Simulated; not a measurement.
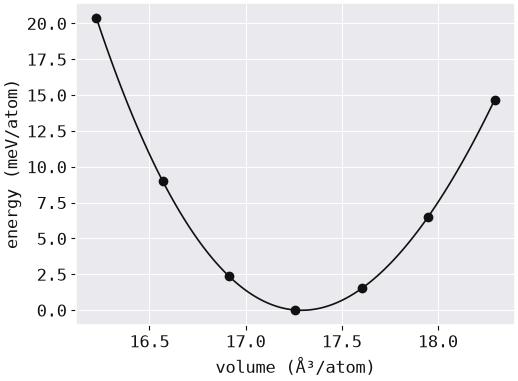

The picture above shows the energy against volume for ScCu, space group Pm-3m (No. 221).

Starting cell:
```
CELL_PARAMETERS angstrom
3.25600 0.00000 0.00000
0.00000 3.25600 0.00000
0.00000 0.00000 3.25600
ATOMIC_POSITIONS crystal
Cu 0.00000 0.00000 0.00000
Sc 0.50000 0.50000 0.50000
```

Method: plane-wave DFT, no spin polarisation; energies at scaled volumes of the given cell, shape and fractions fixed, counted from the fit's minimum, third-order Birch-Murnaghan fit. Level: PBE.

| setting | value |
| --- | --- |
| k mesh | 8×8×8 |
| occupations | Fermi–Dirac |
| smearing width | 0.05 eV |
| potentials | built-in PAW |
| wave cutoff | 420 eV |
| density cutoff | 1680 eV |

This calculation gives: equilibrium volume 17.29 Å³/atom and bulk modulus 88.9 GPa.

Now Cu is replaced by Ag on all its sites, which gives ScAg in the same structure. Predict the effect.

The equilibrium volume rises from 17.29 to 20.28 Å³/atom (+17 %) and the bulk modulus falls from 88.9 to 81.2 GPa (−8.7 %).

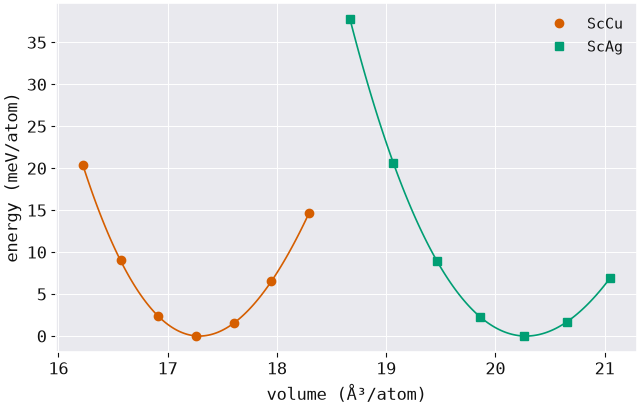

The two results together.

V0 and the bulk modulus come from third-order Birch–Murnaghan fits.

Time and hardware: of two timed runs behind this (PBE equation of state; inputs of 2 atoms), the shorter took 4.8 s of wall time and the longer 7.6 s, on 2 threads of Arm Neoverse V2 or Intel Xeon Platinum 8259CL (Skylake/Cascade Lake). The hosts were shared, so the times are rough. The program was a development build.
